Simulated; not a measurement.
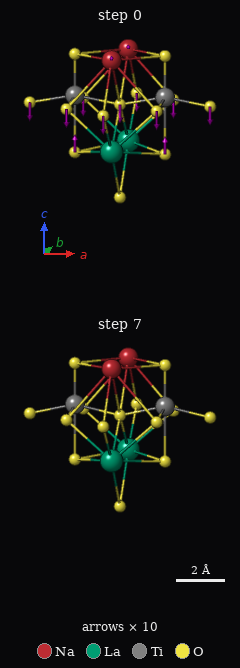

The structure of a crystal of Na2La2Ti3O10 (set up in I4/mmm) before (top) and after (bottom) a relaxation, at one scale. The purple arrows give the displacements, 10 times their true length.

Style: ball-and-stick. Shown: the atoms within 4.2 Å of the atom that moves most (axes of the conventional cell (2 times the calculation's cell)), slightly off an axis. Lengths and directions refer to the drawn axes.

Method: DFT, PBE, plane-wave PAW, default files, scalar-relativistic.

The input:
```yaml
crystal:
  lattice:
    - [-1.91764, 1.91764, 14.28685]
    - [1.91764, -1.91764, 14.28685]
    - [1.91764, 1.91764, -14.28685]
  atoms:
    - { symbol: Na, position: [0.2895, 0.2895, 0.0] }
    - { symbol: Na, position: [0.7105, 0.7105, 0.0] }
    - { symbol: La, position: [0.4246, 0.4246, 0.0] }
    - { symbol: La, position: [0.5754, 0.5754, 0.0] }
    - { symbol: Ti, position: [0.0, 0.0, 0.0] }
    - { symbol: Ti, position: [0.1491, 0.1491, 0.0] }
    - { symbol: Ti, position: [0.8509, 0.8509, 0.0] }
    - { symbol: O, position: [0.5, 0.0, 0.5] }
    - { symbol: O, position: [0.0, 0.5, 0.5] }
    - { symbol: O, position: [0.065, 0.065, 0.0] }
    - { symbol: O, position: [0.935, 0.935, 0.0] }
    - { symbol: O, position: [0.637, 0.137, 0.5] }
    - { symbol: O, position: [0.137, 0.637, 0.5] }
    - { symbol: O, position: [0.363, 0.863, 0.5] }
    - { symbol: O, position: [0.863, 0.363, 0.5] }
    - { symbol: O, position: [0.21, 0.21, 0.0] }
    - { symbol: O, position: [0.79, 0.79, 0.0] }
kpoints:
  mp_grid: { grid: [9, 9, 9] }
scf:
  occupations: { method: fermi_dirac, width: 0.02 }
hamiltonian:
  xc: pbe
  pseudopotentials: { kind: paw }
output:
  forces: true
  stress: true
  populations: true
  efg:
    quadrupole_moments_barn: { Na: 0.104, La: 0.206, Ti: 0.247, O: -0.02558 }
    contact_densities: true
  write_density: true
  write_potential: true
  elf: true
  volumetric_format: npy
relax:
  f_tol: 0.02
  max_steps: 60
```

Command:
```bash
dft run input.yaml --threads 1 --pin off --max-ram 3072MiB --backend cpu --events-out ev --progress --plain --runs-dir out
```

> What changed between the two?

The energy falls by 18.0 meV per atom in 4 accepted moves (7 points after the start). Largest force component: 2.1 eV/Å at the start, 0.013 eV/Å at the end. The line search rejected the trial steps at points 2, 4 of the run, counted from 0. 1 step only repeated the SCF at the same geometry. The largest moves, 0.080 Å, are those of O12, O13, O14 and O15. O13 goes along −c. By element the largest moves are O 0.080 Å, Na 0.020 Å, La 0.003 Å, Ti 0.003 Å. The cell stays as it was. Among the contacts that change: Ti6–O10 2.403 → 2.324 Å, Na2–O12 2.844 → 2.919 Å, La4–O12 2.603 → 2.547 Å, Ti6–O12 1.949 → 1.964 Å. Among the angles between lasting bonds that change: O12–Ti6–O12 159.6° → 155.1°, Ti6–O12–Ti6 159.6° → 155.1°, La4–O12–La4 94.9° → 97.7°. The space group stays I4/mmm (No. 139). The run took 17 min on 1 thread of Arm Neoverse V1, on a shared host, peak memory 1.3 GiB.
